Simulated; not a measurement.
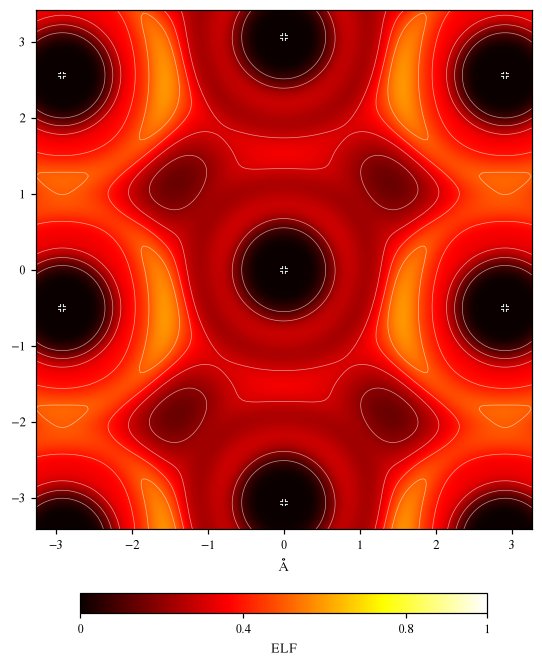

The electron localisation function on a plane through atoms (crosses mark nuclei in the plane).

These are results of DFT, PBE, PAW with the program's default frozen-core files, scalar-relativistic, not measurements.

Candidates:
A. InSb, a = 5.46 Å, b = 5.83 Å, c = 3.06 Å, α = 90.00°, β = 90.00°, γ = 90.00°. Space group Pmmn; changed on purpose from its base cell (equal xx and yy strain of +2 %, PAW files); not relaxed (largest force 0.6 eV/Å); computed pressure about 13 GPa in this cell.
B. GaN, a = 2.87 Å, b = 2.87 Å, c = 3.98 Å, α = 90.00°, β = 90.00°, γ = 90.00°. Space group I4/mmm; changed on purpose from its base cell (equal xx and yy strain of +2 %, PAW files); computed pressure about 51 GPa in this cell.
C. Ir, a = 2.71 Å, b = 2.71 Å, c = 3.92 Å, α = 90.00°, β = 90.00°, γ = 90.00°. Space group I4/mmm; changed on purpose from its base cell (zz strain of +2 %, PAW files); computed without spin polarisation.

**Which candidate gave the map?**

Candidate A: InSb on the (100) plane of the conventional cell, which holds In and Sb. Sb–Sb (3.06 Å): the ELF is about 0.50 at the midpoint. In–Sb (2.96 Å): the ELF is about 0.50 at the midpoint.

Cost: 3 timed runs behind this needed 3.7 to 30 s of wall time each, on one thread of Arm Neoverse V1 or Arm Neoverse V2. Launch command of the longest: `dft run input.yaml --threads 1 --pin off --max-ram 4096MiB --backend cpu --events-out ev --progress --plain --runs-dir out`. The hosts were shared, so the times are rough. The program was a development build.
